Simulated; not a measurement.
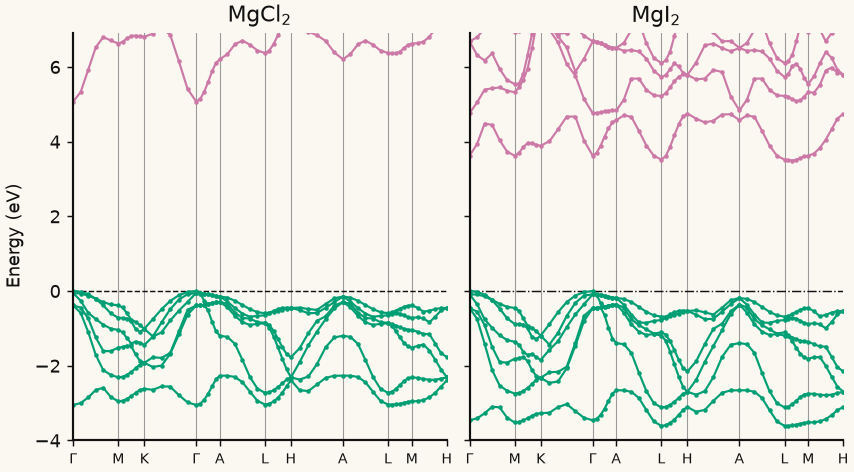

Band structures of two compounds with space group P-3m1 and 3 atoms in the cell that differ in one element, each in its own cell. Zero is the valence-band top, or the Fermi level for a metal. Method: DFT with PBE, PAW plane waves, no spin polarisation.

Question: What does putting I in place of Cl do to the gap?

Answer: Gaps along the path: MgCl₂ 5.07 eV (direct), at 23.3 Å³ per atom; MgI₂ 3.50 eV (indirect), at 34.8 Å³ per atom. Going from Cl to the heavier I narrows the gap by 1.58 eV.

MgCl₂: the structure was built from a prototype or by substitution, so it need not be a known phase. MgCl₂: the atoms aren't at rest in this cell (largest force 0.9 eV/Å), so the relaxed material can differ. Spin-orbit coupling is left out, which matters for I.

Of two timed runs behind this (inputs of 3 atoms), the shorter took 14 s of wall time and the longer 18 s, on one thread (processor not recorded). The program was a development build.
